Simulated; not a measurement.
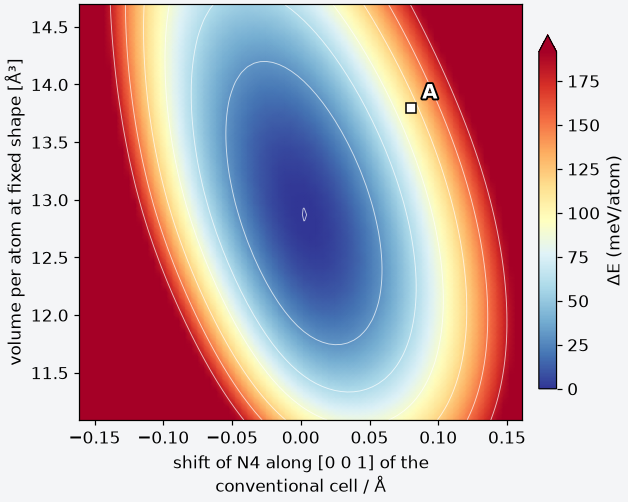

LiMgBN₂ (I-4m2, No. 119; 5 atoms in the cell). The energy is mapped over a free internal coordinate and the cell. The first coordinate is: shift of N4 along [0 0 1] of the conventional cell, Cartesian (0 0 1), its symmetry partners moved as symmetry demands (measured in the relaxed cell); the second: volume per atom at fixed shape. Nothing is relaxed (all other coordinates fixed). The grid has 5 × 5 points. Points are written as (first, second). Energies: meV/atom, counted from the lowest grid point. The calculation used DFT PBE, scalar-relativistic, plane waves, PAW. Settings: cutoff 520 eV, k-mesh 8×8×8, gaussian smearing 0.05 eV, no spin polarisation.

In the figure: a smooth colour map with a few white contour lines, one colour for all values above the top of the scale, the point A. Between grid points the surface is interpolated.

**Is A at rest? If not, where is it pushed?**

A, at (0.081 Å, 13.8 Å³), is not a stationary point. The computed force is 1800 meV/atom for each Å towards smaller values of the first coordinate and 66 meV/atom for each Å³ towards smaller values of volume per atom at fixed shape.

Time and hardware: the run behind this (5 atoms in its input) took 7.2 min of wall time on one thread of Intel Xeon at 2.5 GHz (Skylake/Cascade Lake). The command was `dft run input.yaml --threads 1 --pin off --max-ram 2048MiB --backend cpu --events-out ev --progress --plain --runs-dir out`. The host was shared with other jobs. The program was a development build.
